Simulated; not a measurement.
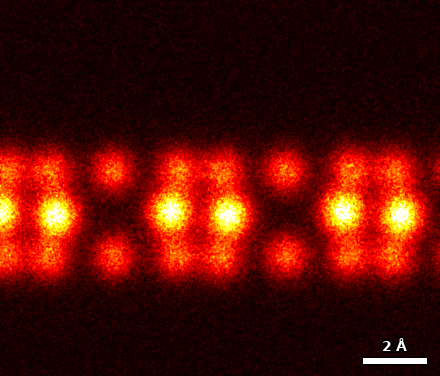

Cross-section of a slab of composition FeCl3, seen along a direction in its plane, the normal pointing up. The image is simulated as a sum over atoms of Z^1.7, blurred by a 1.09 Å probe (no channelling). The probe carries 15 % of its weight in a tail 2.5 times as wide. Shot noise was added. Model: the end point of a relaxation in a fixed cell with DFT PBE+D3(BJ), scalar-relativistic, plane waves, PAW.

> How many atomic planes does the slab have, and what do they hold from top to bottom?

3 planes (atoms within 0.35 Å in height count as one plane):

| plane | content | depth below the top plane (Å) |
| --- | --- | --- |
| 1 | Cl | 0.0 |
| 2 | Fe | 1.4 |
| 3 | Cl | 2.7 |

> How thick is it, and how does it end on either side?

The outermost planes are 2.7 Å apart. The upper face ends in Cl and the lower in Cl, so the sequence of planes is the same from both sides.

Timing: the PBE+D3(BJ) relaxation behind this (8 atoms in its input) took 6.8 min on 4 threads (processor not recorded). The program was a development build.
